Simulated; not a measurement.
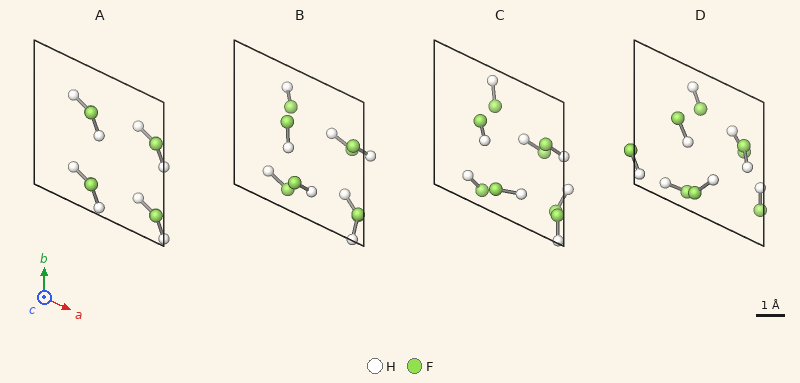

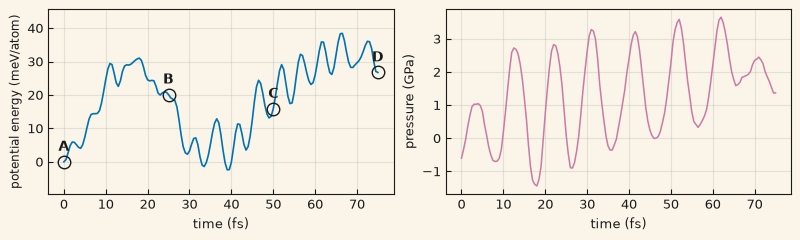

Molecular dynamics of a 16-atom cell of HF (set up in Cmc2_1), 75 fs long. Frames (A at 0 fs, B at 25 fs, C at 50 fs, D at 75 fs) and the history of the run. Style: ball-and-stick. Shown: the simulation cell, along the c axis. Atoms that leave the cell re-enter on the other side.

Level of theory: DFT PBE+D3(BJ), scalar-relativistic, plane waves, PAW. Run with plane-wave cutoff 420 eV; k-point mesh 2 × 2 × 2; Fermi-Dirac smearing 0.0689 eV; volume 1.02 times that of the reference cell; Langevin thermostat (NVT); set temperature 800 K; time step 0.5 fs; friction 0.02 per fs.

> What happens in this trajectory?

Over the second half the temperature averages 615 K (spread ±88 K). The potential energy still changes at the end, so equilibrium isn't shown. The potential energy in the second half lies on average 22.6 meV per atom above the first frame. The mean pressure there is 1.8 GPa. Root-mean-square distances from the starting positions over the second half, with the common drift of all atoms taken out: H 0.83 Å, F 0.47 Å. The heavy atoms stay within a fraction of a molecule's size of their starting places, while the hydrogen atoms travel further, as molecules turn; so short a run doesn't tell a liquid from a solid.

The run took roughly 3 core-minutes on a shared host.
